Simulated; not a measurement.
Single-point calculation, with input and output: AlInAs$_{2}$

- system: AlInAs$_{2}$ (P-4m2, 4 atoms in the cell)
- method: DFT r2SCAN, scalar-relativistic, plane waves, PAW, no spin polarisation

The structure was made by swapping elements on the sites of another compound; it need not be a known phase. It belongs to a series of runs on one base structure; here: band edges sought over the zone.

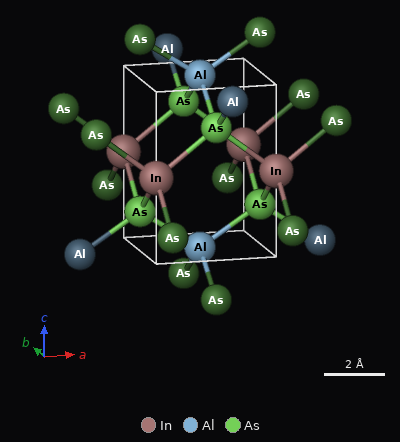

Fig. 1: The input geometry (ball-and-stick view of the cell of the calculation, seen slightly off an axis; neighbours outside the cell are drawn fainter). An atom can appear more than once, as a periodic image.

## Input
```yaml
crystal:
  lattice:
    - [4.1584908887, 0.0, 0.0]
    - [0.0, 4.1584908887, 0.0]
    - [0.0, 0.0, 5.8963678421]
  atoms:
    - { symbol: In, position: [0.0, 0.0, 0.5] }
    - { symbol: Al, position: [0.5, 0.5, 0.0] }
    - { symbol: As, position: [0.5, 0.0, 0.7714334202] }
    - { symbol: As, position: [0.0, 0.5, 0.2285665798] }
basis:
  ecutwfc: 500
kpoints:
  mp_grid: { grid: [8, 8, 6] }
  band_path: { path: [VBM, CBM], npoints: 2 }
hamiltonian:
  xc: r2scan
scf:
  occupations: { method: gaussian, width: 0.02 }
output:
  forces: true
  stress: true
  eigenvalues: true
checkpoint:
  read: start.run
  write: ck
  compress: false
  write_wavefunctions: false
  write_every: 100000
```

Machine: 1 thread of Intel Xeon (Granite Rapids), 192 GiB of memory available, shared host.

Launch command:
```bash
dft run input.yaml --threads 1 --pin off --max-ram 2560MiB --backend cpu --events-out ev --progress --plain --runs-dir out
```

## Log
```
Engine: dft, x86_64-unknown-linux-gnu
Pseudopotentials: kind: paw
Pseudopotential: In, paw, valence charge 13, recommended cutoff 500 eV (meta_gga), In.paw
Pseudopotential: Al, paw, valence charge 3, recommended cutoff 500 eV (meta_gga), Al.paw
Pseudopotential: As, paw, valence charge 15, recommended cutoff 500 eV (meta_gga), As.paw
Functional definition: r2SCAN
  parameter k0 = 0.174
  parameter k1 = 0.065
  parameter a1 = 4.9479
  exchange = r2scan_x(k0 = k0, k1 = k1, a1 = a1)
  correlation = r2scan_c
Crystal: 4 atoms, lattice volume = 101.966 Å³
Basis set: ecut = 500 eV, 2589 PW (Γ), exchange–correlation on 128×128×180 points (64 copies of the dense FFT grid, shifted against one another)
Bands: 28, of which v1, the nominal top of the filled ones, is band 23 counted from 1 (22 counted from 0)
Symmetry: 8 space group operations
Space group: P-4m2 (ITA 115), of the structure as read, at distance tolerance 4.7e-5 Å
k-points: 60 of 384 (time reversal used)
Non-local potential: In, projectors of the file, l = 0: 2, l = 1: 2, l = 2: 2, l = 3: 2
Non-local potential: Al, projectors of the file, l = 0: 2, l = 1: 2, l = 2: 1
Non-local potential: As, projectors of the file, l = 0: 2, l = 1: 2, l = 2: 3, l = 3: 1
PAW form: soft (Blöchl's): semilocal exchange-correlation on the pseudo side does not see the compensation charge
PAW frozen core: In, regenerated for the run's functional (the file was generated under x = pbe(κ = 0.804, μ = 0.2195149727645171), c = pbe(β = 0.06672455060314922))
PAW frozen core: Al, regenerated for the run's functional (the file was generated under x = pbe(κ = 0.804, μ = 0.2195149727645171), c = pbe(β = 0.06672455060314922))
PAW frozen core: As, regenerated for the run's functional (the file was generated under x = pbe(κ = 0.804, μ = 0.2195149727645171), c = pbe(β = 0.06672455060314922))
PAW one-centre angular grid: In, 590 points (default); XC on 289 of its mesh's 2783 points in the sphere
PAW one-centre angular grid: Al, 302 points (default); XC on 160 Gauss nodes
PAW one-centre angular grid: As, 590 points (default); XC on 160 Gauss nodes
Initial density: read from a saved state, or passed on in memory by an earlier SCF of this step, an earlier step, the calling program or the single point that the run made first
Initial wavefunctions: pseudopotential atomic-orbital guess
Functional: x = r2scan, c = r2scan; τ floored in thin density (d = 2e-4 eV/Å³)
iter 1 solved again at ethr=7.36e-8 eV; its pass at ethr=3.10e-3 eV (dr2=3.39e-5 eV) is discarded
SCF iter   1: F=—  HF=-15883.367008 eV  |F-HF|=—  |Δ(HF+E_count)|=         —  Δρ=2.58e-7  dr2=7.25e-11  dr2_τ=1.58e-12  ethr=7.36e-8  ⟨swp⟩=3.1  Hψ=12289  notcnv=0
eigensolver tolerance schedule: the retry pair's looser diagonalisation over-reported the residual by 467003.10 of it (diagonalisation noise at an unbounded share of the residual, at the tolerance the schedule requests for it); recorded, not acted on — ethr = c·dr2/N_el stays at c = 1.0e-1
preconditioner: auto → Resta (q_TF=auto, 2.389 Å⁻¹)  ε∞=3.1  [insulator: Δε(μ)=1.193 eV  Ē_g=12.798 eV  σ=0.020 eV  W_gap=1.00  n_scr=28 (ndim 8)  ℏωp=18.8 eV  f_vac=0.041  D(μ)=0.00/eV (n_scr^D=0)  ε∞_Penn≈3.1]
SCF iter   2: F=-15883.367008 eV  HF=-15883.367008 eV  |F-HF|=8.55e-11  |Δ(HF+E_count)|=   3.84e-8  Δρ=1.62e-7  dr2=7.74e-11  dr2_τ=1.97e-12  ethr=1.00e-12  ⟨swp⟩=6.3  Hψ=7634  notcnv=0
SCF 1 converged in 2 iterations: F = -15883.367008 eV  dr2 = 7.74e-11
  greatest PAW one-centre occupation: 0.999 electrons in one spin orbital (limit 2), on the As atom at site 2 (counted from 0), in its partial waves of l = 2
NSCF: frozen V_eff on 40 k-points
NSCF: frozen V_eff on 40 k-points
NSCF: frozen V_eff on 40 k-points
NSCF: frozen V_eff on 40 k-points
NSCF: frozen V_eff on 20 k-points
NSCF: frozen V_eff on 15 k-points
NSCF: frozen V_eff on 6 k-points
NSCF: frozen V_eff on 5 k-points
NSCF: frozen V_eff on 5 k-points
NSCF: frozen V_eff on 5 k-points
NSCF: frozen V_eff on 5 k-points
NSCF: frozen V_eff on 3 k-points
SCF converged after 2 iterations
Free energy (F): -15883.367008 eV
Harris-Foulkes:  -15883.367008 eV  (|F-HF|=8.55e-11)
Internal energy: -15883.367008 eV  (E = F + TS)
E sigma→0 (E₀):  -15883.367008 eV
Fermi energy:    7.447898 eV
--- Per-component energies (eV) ---
  E_band       = -616.402800
  E_kinetic    = 472.878395
  E_local      = -5516.632682  (includes V_loc(G=0)·N_el)
  E_nonlocal   = -962.334364
  E_hartree    = 2778.490632
  E_xc         = -385.933501
  E_vxc        = -306.150717  (∫ρ·V_xc dr)
  E_paw        = -8354.350528  (= ΣΔE_a)
  E_vpaw       = 121.550758  (= ΣTr[D̂ρ^β])
  E_aug_tail   = -0.000005  (compensation charges beyond the density's cutoff)
  E_vtau       = 17.304530  (kinetic-family band-sum trace: ∫τ·v_τ [+ j·A + Jᵃ·Aᵃ] dr)
  E_ewald      = -3913.475578
  E_core_change = -2.009378  (= ΣΔE_core)
  E_smearing   = -0.000000  (= −TS)
  E_closure    = -0.000000  (closes the sum)
  Σ components = -15883.367008   (vs F -15883.367008, Δ=0.00e0)
--- Forces (eV/Å), atoms counted from 1 ---
  atom   1  In     0.00000000     0.00000000     0.00000000
  atom   2  Al     0.00000000     0.00000000     0.00000000
  atom   3  As    -0.00000000     0.00000000    -0.00017706
  atom   4  As    -0.00000000     0.00000000     0.00017706
  max |Σ_I F_I| component: 6.59e-17 eV/Å
--- Stress (GPa, compression-positive) ---
       -0.012712       0.000000      -0.000000
        0.000000      -0.012712       0.000000
       -0.000000       0.000000      -0.016718
  P = ⅓ Tr σ = -0.0140 GPa (-0.140 kbar)
--- Band table (eV; the first three rows and the last of 60) ---
  k-point 0: bands = ["-28.5029", "-28.5029", "-28.4987", "-28.4982", "-28.4856", "-28.4856", "-28.4807", "-28.4799", "-28.4791", "-28.4789", "-7.9680", "-7.8177", "-7.8177", "-7.7445", "-7.7257", "-5.4221", "-3.3968", "1.0926", "4.4279", "4.4279", "6.5569", "6.8511", "6.8511", "8.0444", "8.8928", "9.2966", "11.2872", "11.2872"]
  k-point 1: bands = ["-28.5028", "-28.5028", "-28.4987", "-28.4983", "-28.4856", "-28.4856", "-28.4807", "-28.4799", "-28.4791", "-28.4789", "-7.9703", "-7.8179", "-7.8179", "-7.7435", "-7.7257", "-5.3265", "-3.6095", "1.4146", "4.5243", "4.5243", "5.7880", "6.6057", "6.6057", "8.5558", "9.1961", "9.5259", "11.0030", "11.6684"]
  k-point 2: bands = ["-28.5028", "-28.5028", "-28.4986", "-28.4983", "-28.4856", "-28.4856", "-28.4806", "-28.4800", "-28.4791", "-28.4789", "-7.9749", "-7.8184", "-7.8184", "-7.7417", "-7.7257", "-5.0495", "-4.0906", "2.2076", "4.6102", "4.7881", "4.7881", "6.0890", "6.0890", "8.9780", "9.7338", "10.2870", "10.4529", "12.6004"]
  k-point 59: bands = ["-28.5034", "-28.5026", "-28.4974", "-28.4974", "-28.4867", "-28.4853", "-28.4807", "-28.4807", "-28.4780", "-28.4780", "-7.9372", "-7.9372", "-7.7701", "-7.7686", "-7.7114", "-3.3464", "-3.3464", "1.2781", "1.4601", "3.5892", "3.8124", "3.9576", "3.9576", "11.5217", "11.5217", "11.7473", "12.4264", "12.5615"]
```

## Key numbers

| quantity | value |
| --- | --- |
| outcome | converged |
| space group (tolerance 0.01 Å) | P-4m2 (115) |
| electrons treated | 46 |
| free energy | −15883.3670 eV |
| Fermi energy | 7.448 eV |
| gap on the k-point mesh | 1.19 eV |
| gap on the band path | 1.19 eV |
| pressure | −0.01 GPa |
| largest force (length of the vector) | under 0.001 eV/Å |
| wall time | 29 s |
| peak memory | 0.62 GiB |
